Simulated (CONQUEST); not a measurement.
# Single-point calculation, with input and output: GaAs

GaAs (8 atoms in the cell), computed with Kohn-Sham DFT of a periodic cell, PBE, PseudoDojo NC PBE, no spin polarisation (CONQUEST 1.3).

The structure derives from a Materials Project entry.

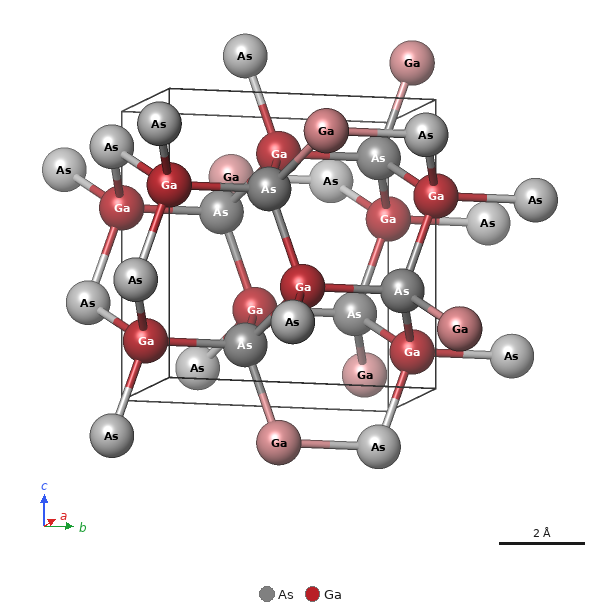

Fig. 1: The input geometry (ball-and-stick view of the cell of the calculation, seen at an oblique angle; neighbours outside the cell are drawn fainter). Near neighbours in the crystal (not all of them lie inside the picture): As has 4 Ga at 2.45 to 2.46 Å; Ga has 4 As at 2.45 to 2.46 Å.

### Input file
```
IO.Title GaAs
IO.Coordinates coords.dat
IO.FractionalAtomicCoords T
IO.Iprint 2
IO.Iprint_init 1
General.NumberOfSpecies 2
General.PseudopotentialType hamann
AtomMove.TypeOfRun static
AtomMove.FullStress T
Grid.GridCutoff 120
DM.SolutionMethod diagon
Diag.MPMesh T
Diag.GammaCentred T
Diag.MPMeshX 5
Diag.MPMeshY 3
Diag.MPMeshZ 3
Diag.kT 0.00183747
minE.SCTolerance 1e-6
SC.MaxIters 100
IO.AtomChargeOutput T
%block ChemicalSpeciesLabel
1 74.920 As
2 69.720 Ga
%endblock
```

Machine: 1 thread of Intel Xeon @ 2.50GHz (Skylake/Cascade Lake), 64 GiB of memory available, shared host.

Launch command:
```bash
Conquest
```

### What the program printed
```
Simulation cell dimensions:     7.5468 a0 x    12.4459 a0 x    13.0714 a0

      Atomic coordinates (a0)
         Atom         X         Y         Z  Species
            1    0.0000   10.8780    4.3571        1
            2    3.7734   10.8780   10.8929        1
            3    0.0000    4.6550    8.7143        1
            4    3.7734    4.6550    2.1786        1
            5    0.0000    6.2228    4.3571        2
            6    3.7734    6.2228   10.8929        2
            7    0.0000   12.4457    8.7143        2
            8    3.7734   12.4457    2.1786        2

         Monkhorst-Pack mesh:   5 x   3 x   3 gamma-centred
        This calculation includes non-local pseudopotentials,
         with a maximum core radius of      8.05697590

    Job title: GaAs
    Job to be run: static calculation

    Ground state search:
      Support functions represented with PAO basis
      1:1 PAO to SF mapping
      Non-spin-polarised electrons
      Solving for the K matrix using diagonalisation
      Using Fermi-Dirac smearing

    Integration grid size:     40 x   64 x   72

    Integration grid spacing:  0.189 a0 x 0.194 a0 x 0.182 a0

    Number of species:  2
    --------------------------------------------------------
    |   #  mass (au)  Charge (e)  SF Rad (a0)  NSF  Label  |
    --------------------------------------------------------
    |   1     74.920      15.000        7.195   14  As     |
    |   2     69.720      13.000        8.362   14  Ga     |
    --------------------------------------------------------
          SCF tolerance:                 0.00000100
          SCF iterations:               100

    The functional used will be GGA PBE96

           radial cut-off to be used is taken to be max PAO cut-off radius for this species:    6.962356

           greatest ang. mom. for making density from PAOs:  2

           radial cut-off to be used is taken to be max PAO cut-off radius for this species:    8.056976

           greatest ang. mom. for making density from PAOs:  2
    Minimum blocs/proc is     2880. Maximum blocs/proc is     2880
    set_atom_dens: In set_atomic_density, electrons :     112.000000000000
 matrix_size & matrix_size_padH =          112         112

    Screened ion int: energy:    -570.781613202310 Ha

    new_SC_potl: Starting.  Tolerance:  0.10000E-05

    PulayMixSC: Starting Pulay mixing, A_up =  0.500 A_dn =  0.500
    PulayMixSC: Spin non-polarised calculation.
          Harris-Foulkes Energy            :      -730.120242698866832 Ha
          (TS=0 as O(N) or entropic contribution is negligible)
          DFT Total Energy                 :      -730.055661992973455 Ha
          Total number of electrons        :       111.999999999998934
    PulayMixSC: Pulay iteration     1 residual:              0.11362E-02
          Harris-Foulkes Energy            :      -730.085178881879301 Ha
          GroundState Energy (E-(1/2)TS)   :      -730.085179279884869 Ha
          Free Energy (E-TS)               :      -730.085179677890324 Ha
          DFT Total Energy                 :      -730.082935024118683 Ha
          Total number of electrons        :       112.000025881580896
    PulayMixSC: Pulay iteration     2 residual:              0.40039E-03
          Harris-Foulkes Energy            :      -730.083634920833219 Ha
          GroundState Energy (E-(1/2)TS)   :      -730.083635280891826 Ha
          Free Energy (E-TS)               :      -730.083635640950433 Ha
          DFT Total Energy                 :      -730.083610745543297 Ha
          Total number of electrons        :       112.000039928630287
    PulayMixSC: Pulay iteration     3 residual:              0.13842E-03
          Harris-Foulkes Energy            :      -730.083636637676364 Ha
          GroundState Energy (E-(1/2)TS)   :      -730.083637005165315 Ha
          Free Energy (E-TS)               :      -730.083637372654266 Ha
          DFT Total Energy                 :      -730.083630964378926 Ha
          Total number of electrons        :       112.000047042122105
    PulayMixSC: Pulay iteration     4 residual:              0.30358E-04
          Harris-Foulkes Energy            :      -730.083633616432508 Ha
          GroundState Energy (E-(1/2)TS)   :      -730.083633980439686 Ha
          Free Energy (E-TS)               :      -730.083634344446864 Ha
          DFT Total Energy                 :      -730.083633559390364 Ha
          Total number of electrons        :       112.000046769172130
    PulayMixSC: Pulay iteration     5 residual:              0.23253E-05
          Harris-Foulkes Energy            :      -730.083633548667194 Ha
          GroundState Energy (E-(1/2)TS)   :      -730.083633911690754 Ha
          Free Energy (E-TS)               :      -730.083634274714314 Ha
          DFT Total Energy                 :      -730.083633545461566 Ha
          Total number of electrons        :       112.000048507480159
    PulayMixSC: Pulay iteration     6 residual:              0.27651E-06
    PulayMixSC: Reached SCF tolerance of  0.27651E-06 after      6 iterations
      | Number of electrons      =       112.000049
      |* band energy as 2Tr[K.H] =      -101.802499884853404 Ha
      |  screened ion-ion energy =      -570.781613202310268 Ha
      |  Ha correction           =         3.179283688204466 Ha
      |  XC correction           =       -60.678817877657806 Ha
      | GS Energy as E-(1/2)TS   =      -730.083633911690754 Ha
      | Free Energy as E-TS      =      -730.083634274714314 Ha
      |* Harris-Foulkes energy   =      -730.083633548667194 Ha
      |* DFT total energy        =      -730.083633545461566 Ha
      |  estimated accuracy      =        -0.000000003205628 Ha

    force: Forces on atoms (Ha/a0)
    force:  Atom   X              Y              Z
    force:     1  -0.0000000000  -0.0007423453   0.0000546570
    force:     2  -0.0000000000  -0.0007423453   0.0000546570
    force:     3   0.0000000000  -0.0007423453  -0.0000546570
    force:     4  -0.0000000000  -0.0007423453  -0.0000546570
    force:     5  -0.0000000000   0.0010804777   0.0000821212
    force:     6  -0.0000000000   0.0010804777   0.0000821212
    force:     7  -0.0000000000   0.0010804777  -0.0000821076
    force:     8  -0.0000000000   0.0010804777  -0.0000821076

    force: Maximum force :        0.00108048(Ha/a0) on atom         5 in y direction
    force: Force Residual:        0.00092958 Ha/a0
    force: Total stress:         -6.46994201     0.00000000     0.00000000 GPa
                             0.00000000    -6.14428559    -0.00000000
                             0.00000000     0.00000000    -6.31640817
    force: Average pressure:      6.31021192 GPa

    force: Finished force
    get_E_and_F: Change in energy during last step of electronic optimisation:  0.67765E-07

    BIBLIOGRAPHY: Please consider citing the following references in the conquest.bib file

    CONQUEST:         Bowler2002pt, Miyazaki2004, Nakata2020
    Basis:            Bowler2019
    DM:               Bowler:2006xr
    Pseudopotentials: Hamann2013, Bowler2019
    XC functional:    Perdew1996
```

### File coords.dat
```
    7.5467921912     0.0000000000     0.0000000000
    0.0000000000    12.4459425960     0.0000000000
    0.0000000000     0.0000000000    13.0714275095
8
  0.0000000000   0.8740159000   0.3333333330 1 T T T
  0.5000000000   0.8740159000   0.8333333330 1 T T T
  0.0000000000   0.3740159000   0.6666666670 1 T T T
  0.5000000000   0.3740159000   0.1666666670 1 T T T
  0.0000000000   0.4999841000   0.3333333330 2 T T T
  0.5000000000   0.4999841000   0.8333333330 2 T T T
  0.0000000000   0.9999841000   0.6666666670 2 T T T
  0.5000000000   0.9999841000   0.1666666670 2 T T T
```

### Summary

```tsv
quantity	value
outcome	converged
space group (tolerance 0.01 Å)	P6₃mc (186)
electrons treated	112
free energy	−19866.5878 eV
Fermi energy	−4.616 eV
gap on the k-point mesh	0.83 eV
pressure	6.31 GPa
largest force (length of the vector)	0.056 eV/Å
wall time	79 s
peak memory	1.3 GiB
```

Points of doubt noted for this run: small atomic basis. The cell is under a pressure of 6.3 GPa at this level, so it is not at its volume of zero pressure.
